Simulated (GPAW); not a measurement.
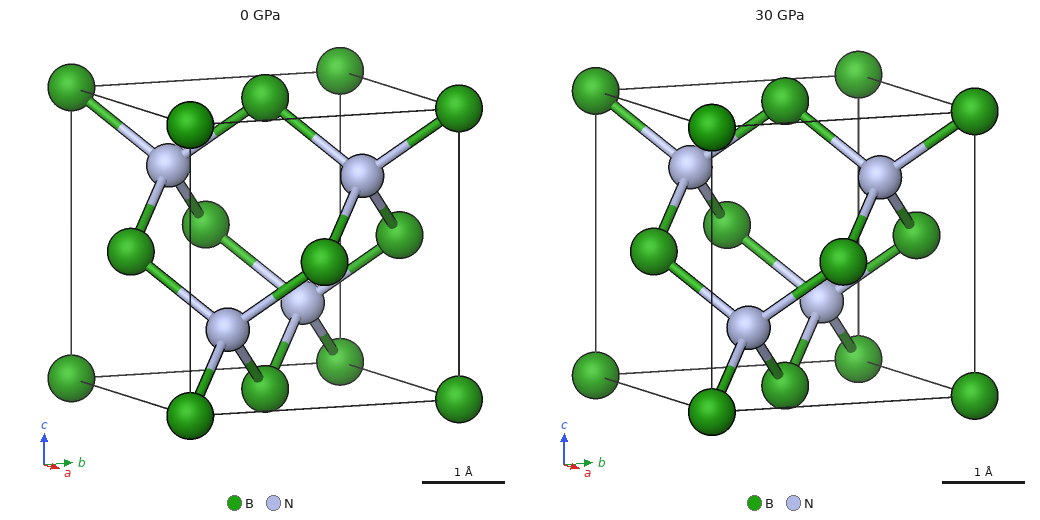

BN, zinc blende type, space group F-43m (No. 216), relaxed (cell and atoms) under a series of hydrostatic pressures; the conventional cell is drawn at the lowest and the highest, to one scale (sticks follow a distance rule). The start was a structure listed in the Materials Project.

Alike in all runs: GPAW 26.7.0; functional PBEsol; potentials PAW data sets generated in the run's folder for this functional; cutoff 800 eV; k mesh 13 × 13 × 13 on the run's cell of 2 atoms; occupations fermi-dirac, width 0.05 eV; no spin polarisation; no spin-orbit coupling.

```tsv
pressure (GPa)	volume (Å³/atom)	a (Å)
0.1	5.840	3.602
2.1	5.810	3.595
5.2	?	?
10.4	5.694	3.571
20.0	5.573	3.546
29.9	5.459	3.521
```

### What equation of state do the given rows imply, and what volume does it predict for the missing row?

The fit gives V0 = 5.84 Å³/atom, B0 = 391 GPa and B0′ = 3.6, which puts the volume at 5.2 GPa at 5.77 Å³/atom. The run gave volume 5.766 Å³/atom; a 3.586 Å.

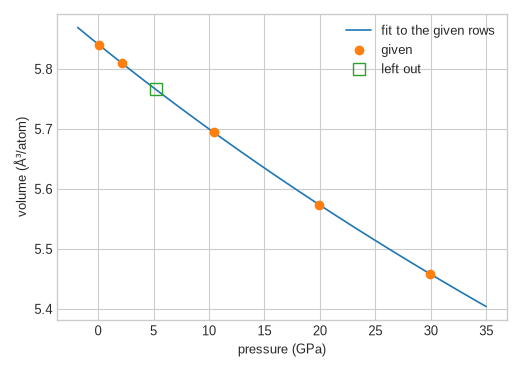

Volume against pressure, with the fit. The structure was kept in its own symmetry, so a change to another phase within this range wouldn't be seen. The gaps aren't listed, since this mesh can miss the band edges.

Caveat: the grids may change between steps.

Timing: 6 timed runs behind this (PBEsol cell relaxation; inputs of 2 atoms) needed 43 to 56 s of wall time each (median 44 s), on one thread of Arm Neoverse V1. The hosts were shared with other jobs, which can slow a run.
